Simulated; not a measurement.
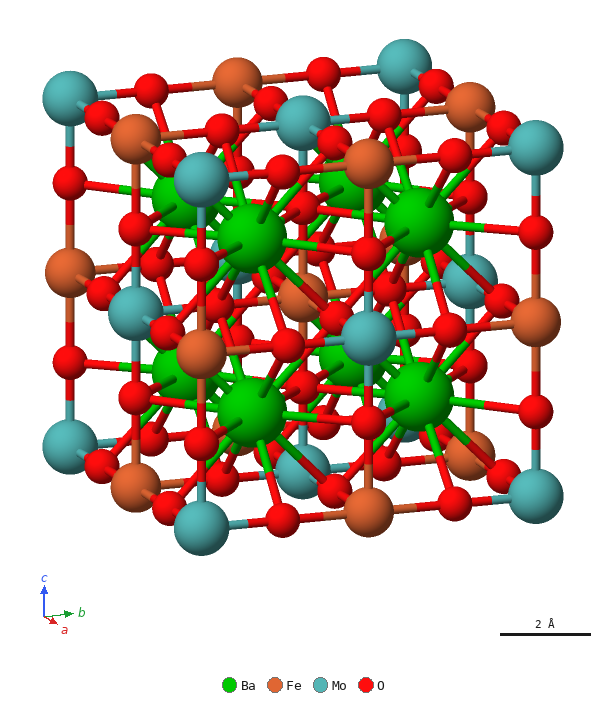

Fig. 1: The structure as given in the input (ball-and-stick view of the cell 4 times as large as that of the calculation, set on its symmetry axes, seen slightly off an axis). An atom can appear more than once, as a periodic image.

## Ba$_{2}$FeMoO$_{6}$: band-structure calculation

The run: band-structure calculation of Ba$_{2}$FeMoO$_{6}$ (Fm-3m, 10 atoms in the cell). Method and program: DFT PBEsol, scalar-relativistic, plane waves, PAW, spin-polarised.

The structure derives from an entry of the Crystallography Open Database. Figures and captions count atoms from 1; the log counts them from 0 in places.

The program's output:
```
Warning: checkpoint.read: spin seed differs: saved 37d4d6e4009f…, current c2238e31c758…; the loaded state replaces the seed-built initial guess (but the starting_ns of a DFT+U solve that opens without the state's occupation matrices), so the run may converge into the producing seed's basin, or, where the symmetry group that follows from this deck's starting moments and starting_ns does not hold the saved magnetisation, lose that magnetisation at its first build. Where atoms have moved since the state was saved, this difference can also decide whether moments are moved with them. A self-consistent run of this deck without the state starts from its starting moments and, under a DFT+U term, its starting_ns
scf.n_extra_bands = 25 over 43 filled bands (N_el = 86.0): the run solves 68 bands
Engine: dft, x86_64-unknown-linux-gnu
Pseudopotentials: kind: paw
Pseudopotential: Ba, paw, valence charge 10, recommended cutoff 420 eV (normal), Ba.paw
Pseudopotential: Fe, paw, valence charge 16, recommended cutoff 420 eV (normal), Fe.paw
Pseudopotential: Mo, paw, valence charge 14, recommended cutoff 420 eV (normal), Mo.paw
Pseudopotential: O, paw, valence charge 6, recommended cutoff 420 eV (normal), O.paw
Functional definition: PBEsol
  exchange = pbesol_x
  correlation = pbesol_c
Crystal: 10 atoms, lattice volume = 128.569 Å³
Basis set: ecut = 420 eV, 2565 PW (Γ), exchange–correlation on 80×80×80 points (8 copies of the dense FFT grid, shifted against one another)
Bands: 68, of which v1, the nominal top of the filled ones, is band 43 counted from 1 (42 counted from 0)
Symmetry: 48 space group operations
Space group: Fm-3m (ITA 225), of the structure as read, at distance tolerance 5.0e-5 Å
Magnetic group: BNS 225.116 (UNI 1618), of the structure as read, at distance tolerance 5.0e-5 Å
k-points: 29 of 512
Non-local potential: Ba, projectors of the file, l = 0: 3, l = 1: 2, l = 2: 2, l = 3: 2
Non-local potential: Fe, projectors of the file, l = 0: 3, l = 1: 2, l = 2: 3, l = 3: 1
Non-local potential: Mo, projectors of the file, l = 0: 3, l = 1: 2, l = 2: 2, l = 3: 1
Non-local potential: O, projectors of the file, l = 0: 2, l = 1: 2, l = 2: 1
PAW form: soft (Blöchl's): semilocal exchange-correlation on the pseudo side does not see the compensation charge
PAW frozen core: Ba, regenerated for the run's functional, and the local potential with it (the file was generated under x = pbe(κ = 0.804, μ = 0.2195149727645171), c = pbe(β = 0.06672455060314922))
PAW frozen core: Fe, regenerated for the run's functional, and the local potential with it (the file was generated under x = pbe(κ = 0.804, μ = 0.2195149727645171), c = pbe(β = 0.06672455060314922))
PAW frozen core: Mo, regenerated for the run's functional, and the local potential with it (the file was generated under x = pbe(κ = 0.804, μ = 0.2195149727645171), c = pbe(β = 0.06672455060314922))
PAW frozen core: O, regenerated for the run's functional, and the local potential with it (the file was generated under x = pbe(κ = 0.804, μ = 0.2195149727645171), c = pbe(β = 0.06672455060314922))
PAW one-centre angular grid: Ba, 194 points (default); XC on 64 Gauss nodes
PAW one-centre angular grid: Fe, 590 points (default); XC on 64 Gauss nodes
PAW one-centre angular grid: Mo, 590 points (default); XC on 64 Gauss nodes
PAW one-centre angular grid: O, 110 points (default); XC on 64 Gauss nodes
Initial density: read from a saved state, or passed on in memory by an earlier SCF of this step, an earlier step, the calling program or the single point that the run made first
Stability of the state it starts from, as read at its close in the collinear treatment: not read negative (Ritz values of 1 − χ₀K, real part plus size of imaginary part, from 0.51 to 1.1, by its mixing steps under the symmetry group of the SCF that read it); its run was given moments
Starting moments: Σ|m| = 4.03 μB on 2 of 10 sites; this step starts from the density that it was given
Initial wavefunctions: pseudopotential atomic-orbital guess
Functional: x = pbesol(κ = 0.804, μ = 0.12345679012345678), c = pbesol(β = 0.046)
iter 1 solved again at ethr=4.86e-7 eV; its pass at ethr=3.10e-3 eV (dr2=4.18e-4 eV) is discarded
SCF iter   1: F=—  HF=-24445.105794 eV  |F-HF|=—  |Δ(HF+E_count)|=         —  Δρ=1.63e-7 (↑9.17e-8 ↓1.63e-7)  dr2=4.45e-11  dr2_m=5.63e-12  M=4.000 μB ∫|m|=4.630 μB  β_m=0.30  ethr=4.86e-7  ⟨swp⟩=7.7  Hψ=33785  notcnv=0  defer=23
eigensolver tolerance schedule: the retry pair's looser diagonalisation over-reported the residual by 9391947.43 of it (diagonalisation noise at an unbounded share of the residual, at the tolerance the schedule requests for it); recorded, not acted on — ethr = c·dr2/N_el stays at c = 1.0e-1
preconditioner: auto → Resta (q_TF=auto, 2.551 Å⁻¹)  ε∞=4.3  [insulator: Δε(μ)=0.149 eV  Ē_g=15.133 eV  σ=0.100 eV  W_gap=0.69  n_scr=26 (ndim 8)  ℏωp=27.4 eV  f_vac=0.000  D(μ)=0.84/eV (n_scr^D=0)  ε∞_Penn≈4.3]
spin=Collinear: Resta preconditioning applied to the charge; magnetization (m = ρ↑ − ρ↓) channel mixes plain (no charge-response kernel on spin).
SCF iter   2: F=—  HF=-24445.105794 eV  |F-HF|=—  |Δ(HF+E_count)|=   2.12e-7  Δρ=3.55e-8 (↑3.25e-8 ↓3.55e-8)  dr2=5.40e-12  dr2_m=3.98e-14  M=4.000 μB ∫|m|=4.630 μB  β_m=0.29  ethr=1.00e-12  ⟨swp⟩=14.3  Hψ=19708  notcnv=0
SCF iter   3: F=-24445.105794 eV  HF=-24445.105794 eV  |F-HF|=3.64e-12  |Δ(HF+E_count)|=  3.64e-12  Δρ=1.97e-8 (↑1.97e-8 ↓1.95e-8)  dr2=7.17e-13  dr2_m=1.92e-14  M=4.000 μB ∫|m|=4.630 μB  ethr=1.00e-12  ⟨swp⟩=1.1  Hψ=8598  notcnv=0
SCF 1 converged in 3 iterations: F = -24445.105794 eV  dr2 = 7.17e-13
  greatest PAW one-centre occupation: 1.004 electrons in one spin orbital (limit 2), on the Fe atom at site 2 (counted from 0), in its partial waves of l = 1
NSCF: frozen V_eff on 86 k-points
NSCF: frozen V_eff on 72 k-points
SCF converged after 3 iterations
Magnetization: 4.0000 μB (45.0000 up, 41.0000 down)
Absolute magnetization: 4.6346 μB (∫|ρ↑−ρ↓|, with the PAW one-centre terms)
Spin contamination: 0.2769 ħ² per cell (⟨S²⟩ above its minimum at these occupations)
Per-site moments (μB) at R_I (Å): [(-0.004545605167116479, 1.1687192211711914), (-0.0045456051671165995, 1.1687192211711914), (3.5111812341957744, 0.8511967872743514), (-0.15089069894139553, 0.8012443194981486), (0.08310096717567952, 0.8012443194981486), (0.08310096717567954, 0.8012443194981486), (0.08310096717567945, 0.8012443194981486), (0.08310096717567947, 0.8012443194981486), (0.08310096717567941, 0.8012443194981486), (0.08310096717567944, 0.8012443194981486)]
Free energy (F): -24445.105794 eV
Harris-Foulkes:  -24445.105794 eV  (|F-HF|=3.64e-12)
Internal energy: -24445.101616 eV  (E = F + TS)
E sigma→0 (E₀):  -24445.103705 eV
Entropy (-TS):   -0.004178 eV (-0.418 meV/atom)
Fermi energy:    12.789374 eV
--- Per-component energies (eV) ---
  E_band       = -395.300845
  E_kinetic    = 2168.204304
  E_local      = -6534.128460  (includes V_loc(G=0)·N_el)
  E_nonlocal   = 776.594271
  E_hartree    = 2568.323159
  E_xc         = -1071.237801
  E_vxc        = -1213.305302  (∫ρ·V_xc dr)
  E_paw        = -15673.507786  (= ΣΔE_a)
  E_vpaw       = -729.326535  (= ΣTr[D̂ρ^β])
  E_aug_tail   = 0.014602  (compensation charges beyond the density's cutoff)
  E_ewald      = -6680.267000
  E_core_change = 0.903095  (= ΣΔE_core)
  E_smearing   = -0.004178  (= −TS)
  E_closure    = -0.000000  (closes the sum)
  Σ components = -24445.105794   (vs F -24445.105794, Δ=0.00e0)
--- Forces (eV/Å), atoms counted from 1 ---
  atom   1  Ba    -0.00000000     0.00000000    -0.00000000
  atom   2  Ba     0.00000000     0.00000000     0.00000000
  atom   3  Fe     0.00000000     0.00000000     0.00000000
  atom   4  Mo    -0.00000000     0.00000000    -0.00000000
  atom   5  O     -0.00005926    -0.00000000    -0.00000000
  atom   6  O      0.00000000    -0.00005926    -0.00000000
  atom   7  O      0.00005926     0.00000000     0.00000000
  atom   8  O     -0.00000000     0.00005926     0.00000000
  atom   9  O      0.00000000    -0.00000000    -0.00005926
  atom  10  O     -0.00000000    -0.00000000     0.00005926
  max |Σ_I F_I| component: 6.93e-18 eV/Å
--- Stress (GPa, compression-positive) ---
       -0.005022      -0.000000      -0.000000
        0.000000      -0.005022       0.000000
        0.000000      -0.000000      -0.005022
  P = ⅓ Tr σ = -0.0050 GPa (-0.050 kbar)
--- Band table (eV; the first three rows and the last of 58) ---
  k-point 0 ↑: bands = ["-77.0813", "-50.2270", "-43.2375", "-43.2375", "-43.2375", "-24.3979", "-24.3979", "-24.3979", "-13.9388", "-13.6651", "-6.3776", "-5.7868", "-5.7868", "-5.3384", "-5.3384", "-5.3384", "0.1036", "0.1036", "0.1036", "0.8691", "0.8691", "0.8691", "5.4412", "5.6976", "5.6976", "7.5113", "7.5113", "7.5113", "8.1156", "8.1156", "8.1156", "9.3570", "9.3570", "9.3570", "9.3908", "9.3908", "9.3908", "10.2933", "10.2933", "10.2933", "10.5468", "10.5468", "10.5468", "10.7271", "10.7271", "13.7267", "13.7267", "13.7267", "15.7237", "15.7237", "17.3425", "17.3425", "17.3425", "17.5554", "18.9181", "18.9181", "19.2772", "19.2772", "19.2772", "21.0847", "21.0847", "21.3120", "21.4361", "21.4361", "21.4361", "21.7394", "22.1248", "22.1248"]
  k-point 1 ↑: bands = ["-77.0813", "-50.2270", "-43.2375", "-43.2375", "-43.2375", "-24.3981", "-24.3979", "-24.3979", "-13.9252", "-13.6731", "-6.3795", "-5.8042", "-5.8042", "-5.4151", "-5.3299", "-5.3299", "0.1590", "0.1590", "0.2467", "0.8709", "0.8709", "0.9417", "5.5511", "5.7478", "5.7478", "7.3709", "7.4973", "7.4973", "7.9376", "7.9958", "7.9958", "8.8836", "8.8836", "9.2644", "9.4273", "9.7235", "9.7235", "10.0700", "10.0700", "10.1777", "10.4507", "10.4507", "10.5007", "11.1097", "11.1097", "13.7092", "13.7294", "13.7294", "15.9407", "15.9407", "17.4939", "17.4939", "17.5354", "17.8247", "18.8492", "18.8492", "19.3306", "19.3527", "19.3527", "20.6738", "20.6738", "21.3086", "21.3650", "21.7026", "21.7026", "21.7610", "22.0122", "22.1080"]
  k-point 2 ↑: bands = ["-77.0813", "-50.2270", "-43.2375", "-43.2375", "-43.2375", "-24.3984", "-24.3980", "-24.3980", "-13.8879", "-13.6965", "-6.3750", "-5.8434", "-5.8434", "-5.6021", "-5.3119", "-5.3119", "0.3074", "0.3074", "0.6106", "0.8629", "0.8629", "1.1202", "5.8442", "5.8882", "5.8882", "7.0517", "7.4572", "7.4572", "7.4953", "7.6890", "7.6890", "8.3997", "8.3997", "8.8577", "9.5327", "9.6628", "9.6628", "10.0774", "10.1618", "10.1618", "10.2208", "10.2208", "10.3722", "11.6463", "11.6463", "13.6634", "13.7174", "13.7174", "16.5205", "16.5205", "17.7869", "17.7869", "18.0252", "18.3272", "18.7392", "18.7392", "19.5528", "19.5528", "19.6422", "20.0590", "20.0590", "21.2430", "21.3338", "21.7442", "21.8321", "21.9381", "21.9381", "22.0391"]
  k-point 28 ↓: bands = ["-72.7709", "-50.4009", "-39.0268", "-39.0268", "-39.0268", "-24.5837", "-24.5837", "-24.5834", "-13.7778", "-13.7778", "-6.2743", "-6.1794", "-5.6729", "-5.2642", "-5.2491", "-5.2491", "0.9200", "0.9200", "1.0197", "1.0510", "1.1230", "1.1709", "5.4101", "6.3005", "6.6297", "6.6297", "6.9136", "7.2392", "7.9016", "7.9909", "7.9909", "8.9522", "9.1585", "9.1585", "9.3009", "9.3009", "9.5000", "9.5405", "10.2173", "10.2173", "12.9250", "12.9250", "13.4674", "13.8007", "13.8007", "13.9861", "14.4182", "14.5443", "17.4051", "18.2918", "18.2918", "18.3738", "19.1660", "19.3403", "19.3403", "19.4966", "19.5186", "19.8979", "20.3852", "20.3852", "20.7048", "20.7416", "21.4862", "21.4862", "21.7709", "21.7709", "21.8070", "21.8166"]
--- Löwdin populations: 10 sites ---
  site symbol       q [e]    m [muB]
     0     Ba      8.2310    -0.0044
     1     Ba      8.2310    -0.0044
     2     Fe     14.7405     3.6341
     3     Mo     12.6542    -0.2767
     4      O      6.8816     0.1104
     5      O      6.8816     0.1104
     6      O      6.8816     0.1104
     7      O      6.8816     0.1104
     8      O      6.8816     0.1104
     9      O      6.8816     0.1104
  spilling = 0.009929 (of n_electrons = 86.000000)
--- Bader charges: 10 sites ---
  site symbol  charge [e]  shift [e]    m [muB]
     0     Ba      1.5394     0.0000    -0.0111
     1     Ba      1.5394     0.0000    -0.0111
     2     Fe      1.5412     0.0009     3.7323
     3     Mo      2.5332     0.0049    -0.2355
     4      O     -1.1922     0.0007     0.0876
     5      O     -1.1922     0.0007     0.0876
     6      O     -1.1922     0.0007     0.0876
     7      O     -1.1922     0.0007     0.0876
     8      O     -1.1922     0.0007     0.0876
     9      O     -1.1922     0.0007     0.0876
  estimated error of the sums over rays = 4.9e-4 e
```

File bader_charges.tsv:
```
# site	symbol	x_ang	y_ang	z_ang	partial_charge_e	electrons	volume_ang3	relative_density_drop	shared_charge_e	partial_wave_shift_e	spin_moment_mub
# quadrature_error_electrons = 4.9e-4
0	Ba	2.0030	2.0030	2.0030	1.53943	54.46057	20.42	-	1.53943	0.00000	-0.01114
1	Ba	6.0089	6.0089	6.0089	1.53944	54.46056	20.42	-	1.53944	0.00000	-0.01114
2	Fe	4.0059	4.0059	4.0059	1.54115	24.45885	8.47	-	1.54115	0.00089	3.73231
3	Mo	0.0000	0.0000	0.0000	2.53321	39.46679	8.88	-	2.53321	0.00489	-0.23552
4	O	1.9424	4.0059	4.0059	-1.19220	9.19220	11.73	-	-1.19220	0.00067	0.08758
5	O	4.0059	1.9424	4.0059	-1.19220	9.19220	11.73	-	-1.19220	0.00067	0.08758
6	O	6.0694	4.0059	4.0059	-1.19221	9.19221	11.73	-	-1.19221	0.00067	0.08758
7	O	4.0059	6.0694	4.0059	-1.19221	9.19221	11.73	-	-1.19221	0.00067	0.08758
8	O	4.0059	4.0059	1.9424	-1.19220	9.19220	11.73	-	-1.19220	0.00067	0.08758
9	O	4.0059	4.0059	6.0694	-1.19220	9.19220	11.73	-	-1.19220	0.00067	0.08758
```

File populations.tsv:
```
# site	symbol	l	j	q_up	q_dn
# orbitals = lowdin
# n_electrons = 86.000000
# spilling = 0.009929
0	Ba	0_5S	-	0.965557	0.965966
0	Ba	0_6S	-	0.171733	0.176272
0	Ba	1_5P	-	2.976000	2.975481
1	Ba	0_5S	-	0.965557	0.965966
1	Ba	0_6S	-	0.171733	0.176272
1	Ba	1_5P	-	2.976000	2.975481
2	Fe	0_3S	-	0.992739	0.993159
2	Fe	0_4S	-	0.251732	0.237108
2	Fe	1_3P	-	2.997963	2.997633
2	Fe	2_3D	-	4.944893	1.325308
3	Mo	0_4S	-	0.976909	0.976247
3	Mo	0_5S	-	0.236345	0.237332
3	Mo	1_4P	-	2.993490	2.990865
3	Mo	2_4D	-	1.981994	2.261009
4	O	0_2S	-	0.912683	0.897223
4	O	1_2P	-	2.583278	2.488376
5	O	0_2S	-	0.912683	0.897223
5	O	1_2P	-	2.583278	2.488376
6	O	0_2S	-	0.912683	0.897223
6	O	1_2P	-	2.583278	2.488376
7	O	0_2S	-	0.912683	0.897223
7	O	1_2P	-	2.583278	2.488376
8	O	0_2S	-	0.912683	0.897223
8	O	1_2P	-	2.583278	2.488376
9	O	0_2S	-	0.912683	0.897223
9	O	1_2P	-	2.583278	2.488376
```

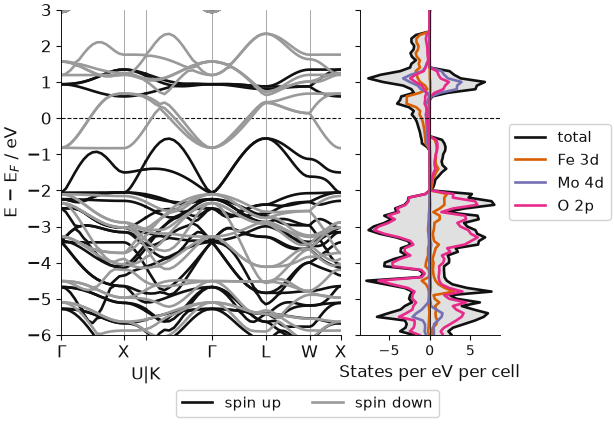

Fig. 2: Band structure along Γ–X–U|K–Γ–L–W–X and density of states (projected on Löwdin-orthogonalised atomic shells), with energies from the Fermi level. One spin channel is metallic and the other has a gap: a half-metal.

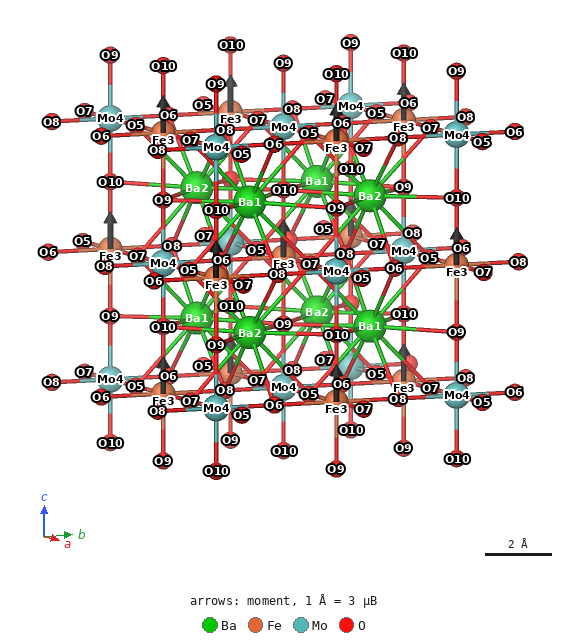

Fig. 3: Magnetic moments of the sites as black arrows (ball-and-stick view of the cell 4 times as large as that of the calculation, set on its symmetry axes, seen slightly off an axis; bonded neighbours outside the cell are drawn too; atoms are numbered from 1 in the order of the input); small moments hardly show. The run is collinear, so the axis drawn is arbitrary. Site moments: Fe3 (3.51 μB); Mo4 (−0.15 μB); all 6 O atoms (0.08 μB). They are counted near the atoms and needn't add up to the moment of the cell.

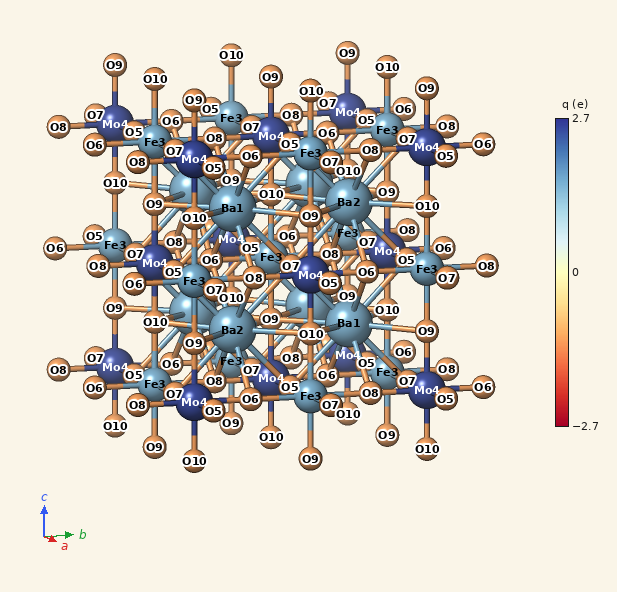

Fig. 4: Bader charges, as the colour of each atom (ball-and-stick view of the cell 4 times as large as that of the calculation, set on its symmetry axes, seen slightly off an axis; bonded neighbours outside the cell are drawn too; atoms are numbered from 1 in the order of the input). By element: Ba +1.54, Fe +1.54, Mo +2.53 and O −1.19 e.

This output came from the following input.

Input:
```yaml
crystal:
  lattice:
    - [0.0, 4.0059178346, 4.0059178346]
    - [4.0059178346, 0.0, 4.0059178346]
    - [4.0059178346, 4.0059178346, 0.0]
  atoms:
    - { symbol: Ba, position: [0.25, 0.25, 0.25] }
    - { symbol: Ba, position: [0.75, 0.75, 0.75] }
    - { symbol: Fe, position: [0.5, 0.5, 0.5], spin: 3.86 }
    - { symbol: Mo, position: [0.0, 0.0, 0.0], spin: -0.17 }
    - { symbol: O, position: [0.7575573749, 0.2424426251, 0.2424426251] }
    - { symbol: O, position: [0.2424426251, 0.7575573749, 0.2424426251] }
    - { symbol: O, position: [0.2424426251, 0.7575573749, 0.7575573749] }
    - { symbol: O, position: [0.7575573749, 0.2424426251, 0.7575573749] }
    - { symbol: O, position: [0.2424426251, 0.2424426251, 0.7575573749] }
    - { symbol: O, position: [0.7575573749, 0.7575573749, 0.2424426251] }
basis:
  ecutwfc: 420
kpoints:
  mp_grid: { grid: [8, 8, 8] }
  band_path:
    path:
      - [[0.0, 0.0, 0.0], [0.5, 0.0, 0.5], [0.625, 0.25, 0.625]]
      - [[0.375, 0.375, 0.75], [0.0, 0.0, 0.0], [0.5, 0.5, 0.5], [0.5, 0.25, 0.75], [0.5, 0.0, 0.5]]
    npoints: 14
hamiltonian:
  xc: pbesol
scf:
  occupations: { method: gaussian, width: 0.1 }
  n_extra_bands: 25
output:
  forces: true
  stress: true
  eigenvalues: true
  populations: true
  dos: { projected: true, de: 0.02, nscf_kmesh: { grid: [12, 12, 12] } }
  bader: true
magnetization:
  spin_polarized: true
checkpoint:
  read: start.run
  write: ck
  compress: false
  write_wavefunctions: false
  write_every: 100000
```

Launch command:
```bash
dft run input.yaml --threads 2 --pin off --max-ram 5120MiB --backend cpu --events-out ev --progress --plain --runs-dir out
```

Results in brief:

- outcome: converged
- space group (tolerance 0.01 Å): Fm-3m (225)
- electrons treated: 86
- free energy: −24445.1058 eV
- Fermi energy: 12.789 eV
- gap on the k-point mesh: none (metallic)
- net moment of the cell: 4.00 μB
- integrated absolute moment: 4.63 μB
- pressure: −0.01 GPa
- largest force (length of the vector): under 0.001 eV/Å
- hardware: 2 threads of Intel Xeon @ 2.50GHz (Skylake/Cascade Lake), 32 GiB of memory available, shared host
- wall time: 1.9 min (CPU time 3.8 min)
- peak memory: 0.94 GiB

Warnings of the run: the state was not tested for a lower one.
